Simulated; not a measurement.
## Run report: WSi₂, field-gradient calculation

System: WSi₂ (I4/mmm, 3 atoms in the cell).
Method: DFT, PBE, PAW with the program's default frozen-core files, scalar-relativistic, no spin polarisation.

The structure derives from an entry of the Crystallography Open Database. It belongs to a series of runs on one base structure; here: zz strain of +2 %, PAW files. Figures and captions count atoms from 1; the log counts them from 0 in places.

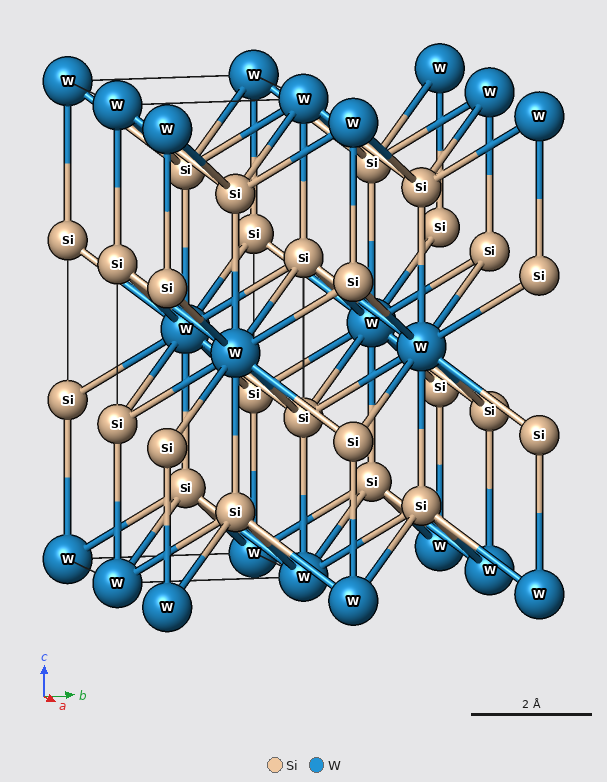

The input geometry (ball-and-stick view of the cell 2 times as large as that of the calculation, set on its symmetry axes, repeated 2 × 2 × 1, seen slightly off an axis).

### Key numbers

| quantity | value |
| --- | --- |
| outcome | converged |
| space group (tolerance 0.01 Å) | I4/mmm (139) |
| electrons treated | 22 |
| free energy | −11657.4306 eV |
| Fermi energy | 16.326 eV |
| pressure | −2.88 GPa |
| field gradient V_zz (10²¹ V/m²) | Si −0.53, Si −0.53, W −9.11 |
| largest force (length of the vector) | 0.253 eV/Å |
| hardware | 1 thread of Arm Neoverse V1, 24 GiB of memory available, shared host |
| wall time | 24 s |
| peak memory | 0.57 GiB |

### Notes

The program warns: the field gradients leave out spin–orbit coupling; the k-point mesh lowers the symmetry that the run can use. Spin–orbit coupling is left out, which matters for W.

### Input file
```yaml
crystal:
  lattice:
    - [-1.606, 1.606, 4.0188]
    - [1.606, -1.606, 4.0188]
    - [1.606, 1.606, -4.0188]
  atoms:
    - { symbol: Si, position: [0.333, 0.333, 0.0] }
    - { symbol: Si, position: [0.667, 0.667, 0.0] }
    - { symbol: W, position: [0.0, 0.0, 0.0] }
kpoints:
  mp_grid: { grid: [11, 11, 14] }
scf:
  occupations: { method: fermi_dirac, width: 0.05 }
hamiltonian:
  xc: pbe
  pseudopotentials: { kind: paw }
output:
  forces: true
  stress: true
  eigenvalues: true
  efg: { contact_densities: true }
  write_density: true
  write_potential: true
  elf: true
  volumetric_format: npy
```

Launched with:
```bash
dft run input.yaml --threads 1 --pin off --max-ram 6144MiB --backend cpu --events-out ev --progress --plain --runs-dir out
```

### What the program printed
```
Warning: crystal.symmetry: narrowed to the stabiliser of the k-point mesh — unitary ops 16 → 4; excluded 12 operations that carry a point of the 11×11×14 mesh (shift [0, 0, 0]) off the mesh (the run samples exactly the mesh kpoints.mp_grid names, as under crystal.symmetry.detect: false, and its converged state has the mesh's symmetry, not the crystal's; ε∞, the Born charges and the force constants of a linear response (`dielectric:` by the response, `phonons.method: dfpt`) are averaged over those of the crystal's operations that the state keeps within a tolerance, where `mesh_tensors`, `unaveraged_element` or `gamma_mean_max_change_ev_ang2` stands beside them; a row that `dielectric.field_direction` solves alone is averaged likewise, with nothing beside; a Γ-centred mesh of equal divisions is mapped onto itself by every operation and keeps the whole group, as does a half-shifted one under kpoints.further_shifts: images)
W: output.efg is read without spin–orbit coupling, which moves field gradients at and beside such atoms by some per cent and up to a factor of two; PAW files take it under magnetization.noncollinear and magnetization.spin_orbit
Engine: dft, aarch64-unknown-linux-gnu
Pseudopotentials: kind: paw
Pseudopotential: Si, paw, valence charge 4, recommended cutoff 420 eV (normal), Si.paw
Pseudopotential: W, paw, valence charge 14, recommended cutoff 420 eV (normal), W.paw
Functional definition: PBE
  parameter kappa = 0.804
  parameter beta = 0.06672455060314922
  exchange = pbe_x(kappa = kappa, mu = beta*pi^2/3)
  correlation = pbe_c(beta = beta)
Crystal: 3 atoms, lattice volume = 41.462 Å³
Basis set: ecut = 420 eV, 809 PW (Γ), exchange–correlation on 64×64×64 points (8 copies of the dense FFT grid, shifted against one another)
Bands: 15, of which v1, the nominal top of the filled ones, is band 11 counted from 1 (10 counted from 0)
Symmetry: 4 space group operations
k-points: 468 of 1694
Non-local potential: Si, projectors of the file, l = 0: 2, l = 1: 2, l = 2: 2
Non-local potential: W, projectors of the file, l = 0: 3, l = 1: 2, l = 2: 2, l = 3: 1
PAW form: soft (Blöchl's): semilocal exchange-correlation on the pseudo side does not see the compensation charge
PAW one-centre angular grid: Si, 110 points (default); XC on 64 Gauss nodes
PAW one-centre angular grid: W, 590 points (default); XC on 64 Gauss nodes
Initial density: superposition of atomic densities (neutral atoms: chi_scale 0, normalization atom), corrected by the library's trained network
Initial wavefunctions: pseudopotential atomic-orbital guess
Functional: x = pbe(κ = 0.804, μ = 0.2195149727645171), c = pbe(β = 0.06672455060314922)
SCF iter   1: F=—  HF=-11657.430235 eV  |F-HF|=—  |Δ(HF+E_count)|=         —  Δρ=3.28e-3  dr2=2.22e-3  ethr=1.77e-3  ⟨swp⟩=5.4  Hψ=41160  notcnv=0
preconditioner: auto → Kerker (q_TF=auto, 2.455 Å⁻¹)  [metal: Δε(μ)=0.013 eV  Ē_g=7.926 eV  σ=0.050 eV  W_gap=0.06  n_scr=10 (ndim 8)  ℏωp=21.6 eV  f_vac=0.000  D(μ)=0.31/eV (n_scr^D=0)]
SCF iter   2: F=—  HF=-11657.430530 eV  |F-HF|=—  |Δ(HF+E_count)|=   2.95e-4  Δρ=1.88e-3  dr2=8.86e-4  ethr=1.01e-5  ⟨swp⟩=1.0  Hψ=10777  notcnv=0
SCF iter   3: F=—  HF=-11657.430606 eV  |F-HF|=—  |Δ(HF+E_count)|=   7.60e-5  Δρ=1.94e-4  dr2=1.97e-5  ethr=4.03e-6  ⟨swp⟩=2.1  Hψ=9677  notcnv=0
SCF iter   4: F=—  HF=-11657.430601 eV  |F-HF|=—  |Δ(HF+E_count)|=   5.20e-6  Δρ=8.02e-5  dr2=1.63e-6  ethr=8.97e-8  ⟨swp⟩=2.2  Hψ=9943  notcnv=0
SCF iter   5: F=—  HF=-11657.430601 eV  |F-HF|=—  |Δ(HF+E_count)|=   1.62e-7  Δρ=1.26e-5  dr2=1.04e-7  ethr=7.40e-9  ⟨swp⟩=2.1  Hψ=9876  notcnv=0
SCF iter   6: F=-11657.430601 eV  HF=-11657.430601 eV  |F-HF|=9.33e-10  |Δ(HF+E_count)|=   1.43e-8  Δρ=2.44e-6  dr2=2.58e-9  ethr=4.55e-10  ⟨swp⟩=8.0  Hψ=38240  notcnv=0
SCF 1 converged in 6 iterations: F = -11657.430601 eV  dr2 = 2.58e-9
  greatest PAW one-centre occupation: 1.000 electrons in one spin orbital (limit 2), on the W atom at site 2 (counted from 0), in its partial waves of l = 0
SCF converged after 6 iterations
Free energy (F): -11657.430601 eV
Harris-Foulkes:  -11657.430601 eV  (|F-HF|=9.33e-10)
Internal energy: -11657.427923 eV  (E = F + TS)
E sigma→0 (E₀):  -11657.429262 eV
Entropy (-TS):   -0.002679 eV (-0.893 meV/atom)
Fermi energy:    16.325519 eV
--- Per-component energies (eV) ---
  E_band       = -89.378595
  E_kinetic    = 538.855565
  E_local      = -965.631612  (includes V_loc(G=0)·N_el)
  E_nonlocal   = 50.342259
  E_hartree    = 377.433898
  E_xc         = -381.029711
  E_vxc        = -337.411095  (∫ρ·V_xc dr)
  E_paw        = -9588.136414  (= ΣΔE_a)
  E_vpaw       = -130.402605  (= ΣTr[D̂ρ^β])
  E_aug_tail   = -0.000056  (compensation charges beyond the density's cutoff)
  E_ewald      = -1689.261852
  E_smearing   = -0.002679  (= −TS)
  E_closure    = -0.000000  (closes the sum)
  Σ components = -11657.430601   (vs F -11657.430601, Δ=0.00e0)
--- Forces (eV/Å), atoms counted from 1 ---
  atom   1  Si     0.00026049     0.00026049     0.25335939
  atom   2  Si    -0.00026049    -0.00026049    -0.25335939
  atom   3  W     -0.00000000     0.00000000     0.00000000
  max |Σ_I F_I| component: 5.55e-17 eV/Å
--- Stress (GPa, compression-positive) ---
        0.548407       0.030147      -0.011226
        0.030147       0.548407      -0.011226
       -0.011226      -0.011226      -9.742592
  P = ⅓ Tr σ = -2.8819 GPa (-28.819 kbar)
--- PAW observables at the nuclei: V_zz in 10²¹ V/m², potentials from the cell's mean, atoms counted from 1 ---
  atom   1  Si V_zz =    -0.533906   η = 0.0450   by run symmetry: allowed
            electrostatic potential = -1369.826920 V   contact ρ = 12810.454033 e/Å³
  atom   2  Si V_zz =    -0.533906   η = 0.0450   by run symmetry: allowed
            electrostatic potential = -1369.826920 V   contact ρ = 12810.454033 e/Å³
  atom   3  W  V_zz =    -9.111226   η = 0.0096   by run symmetry: allowed
            electrostatic potential = -14812.410669 V   contact ρ = 8821956.677892 e/Å³
--- Band table (eV; the first three rows and the last of 468) ---
  k-point 0: bands = ["-57.5531", "-21.8582", "-21.7928", "-21.7923", "2.3914", "9.5652", "12.1817", "13.0793", "13.5997", "13.6004", "17.0683", "18.9815", "19.2632", "19.5729", "19.5735"]
  k-point 1: bands = ["-57.5524", "-21.8561", "-21.8032", "-21.8014", "2.5552", "9.7198", "11.8294", "13.1189", "13.1777", "13.9537", "16.3066", "18.7427", "19.6759", "19.7006", "19.7039"]
  k-point 2: bands = ["-57.5503", "-21.8503", "-21.8315", "-21.8271", "3.0353", "10.1369", "11.2897", "12.2743", "13.2455", "14.3501", "14.8364", "18.6055", "19.9108", "19.9943", "20.2305"]
  k-point 467: bands = ["-57.5527", "-21.8703", "-21.7975", "-21.7973", "4.4648", "5.5694", "12.5504", "13.5604", "15.5029", "15.6274", "15.6980", "15.7502", "17.3007", "20.3377", "20.9995"]
```

### File rho_z.tsv
```
# z_ang	rho[e/angstrom^3]
# format = dft-planar-average/11
# lattice	-1.606000000	1.606000000	4.018800000
# lattice	1.606000000	-1.606000000	4.018800000
# lattice	1.606000000	1.606000000	-4.018800000
# sites	3
# site	14	0.000000000	0.000000000	2.676520800
# site	14	0.000000000	0.000000000	5.361079200
# site	74	0.000000000	0.000000000	0.000000000
0.000000	7.950885e-1
0.144256	7.915540e-1
0.288512	7.802710e-1
0.432768	7.596306e-1
0.577024	7.281518e-1
0.721280	6.856100e-1
0.865536	6.336768e-1
1.009792	5.757980e-1
1.154048	5.164240e-1
1.298304	4.599737e-1
1.442560	4.099626e-1
1.586816	3.685495e-1
1.731072	3.365146e-1
1.875328	3.135235e-1
2.019584	2.985285e-1
2.163840	2.902385e-1
2.308096	2.876087e-1
2.452352	2.902385e-1
2.596608	2.985285e-1
2.740864	3.135235e-1
2.885120	3.365146e-1
3.029376	3.685495e-1
3.173632	4.099626e-1
3.317888	4.599737e-1
3.462144	5.164240e-1
3.606400	5.757980e-1
3.750656	6.336768e-1
3.894912	6.856100e-1
4.039168	7.281518e-1
4.183424	7.596306e-1
4.327680	7.802710e-1
4.471936	7.915540e-1
```

### File v_z.tsv
```
# z_ang	v_es[eV]	v_tot[eV]
# format = dft-planar-average/11
# xc	pbe
# density_cutoff_ev	1680
# datasets	Si=:simpson_from_first_knot:soft	W=:simpson_from_first_knot:soft
# lattice	-1.606000000	1.606000000	4.018800000
# lattice	1.606000000	-1.606000000	4.018800000
# lattice	1.606000000	1.606000000	-4.018800000
# sites	3
# site	14	0.000000000	0.000000000	2.676520800
# site	14	0.000000000	0.000000000	5.361079200
# site	74	0.000000000	0.000000000	0.000000000
0.000000	-4.839547e0	-1.951249e1
0.144256	-4.647014e0	-1.927512e1
0.288512	-4.075612e0	-1.856978e1
0.432768	-3.144266e0	-1.741680e1
0.577024	-1.884662e0	-1.585000e1
0.721280	-3.407108e-1	-1.391929e1
0.865536	1.432681e0	-1.169782e1
1.009792	3.369132e0	-9.289710e0
1.154048	5.387894e0	-6.825906e0
1.298304	7.390361e0	-4.444010e0
1.442560	9.264113e0	-2.263487e0
1.586816	1.090105e1	-3.731570e-1
1.731072	1.222776e1	1.171068e0
1.875328	1.322601e1	2.347254e0
2.019584	1.391884e1	3.163570e0
2.163840	1.432733e1	3.637643e0
2.308096	1.446087e1	3.790385e0
2.452352	1.432733e1	3.637643e0
2.596608	1.391884e1	3.163570e0
2.740864	1.322601e1	2.347254e0
2.885120	1.222776e1	1.171068e0
3.029376	1.090105e1	-3.731570e-1
3.173632	9.264113e0	-2.263487e0
3.317888	7.390361e0	-4.444010e0
3.462144	5.387894e0	-6.825906e0
3.606400	3.369132e0	-9.289710e0
3.750656	1.432681e0	-1.169782e1
3.894912	-3.407108e-1	-1.391929e1
4.039168	-1.884662e0	-1.585000e1
4.183424	-3.144266e0	-1.741680e1
4.327680	-4.075612e0	-1.856978e1
4.471936	-4.647014e0	-1.927512e1
```

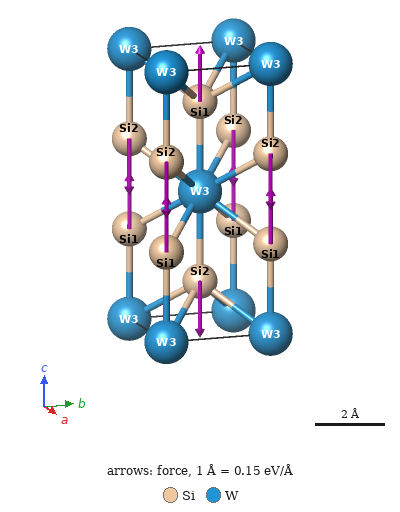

Forces on the atoms as pink arrows (ball-and-stick view of the cell 2 times as large as that of the calculation, set on its symmetry axes, seen slightly off an axis; atoms are numbered from 1 in the order of the input). The largest act on Si1, Si2 (0.25 eV/Å). The geometry is not a stationary point of this energy.

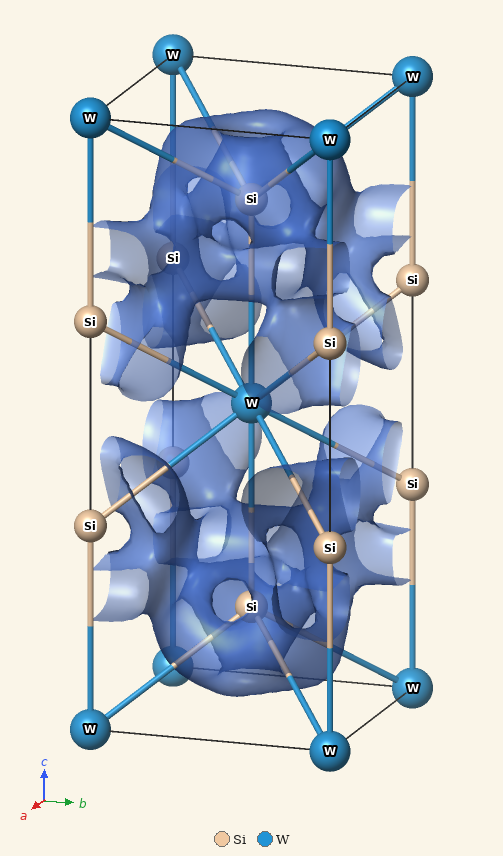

Isosurface of the ELF at 0.55 (blue), seen slightly off an axis. Core shells and regions of very low density are left out. Sticks mark near contacts. The outline is the cell set on symmetry axes. Profiles from the grid: Si–W (2.64 Å): the ELF is about 0.45 at the midpoint. The plotted fields are those of the smooth pseudo-waves, so they aren't physical inside the PAW spheres.

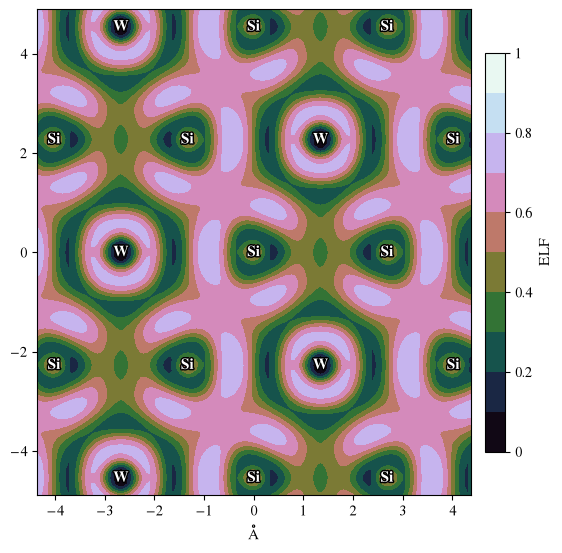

ELF on the (110) plane of the conventional cell. Si–W (2.64 Å): the ELF is about 0.45 at the midpoint. The strong features right at W lie inside the PAW spheres (semicore, d or f shells) and say nothing about bonding.
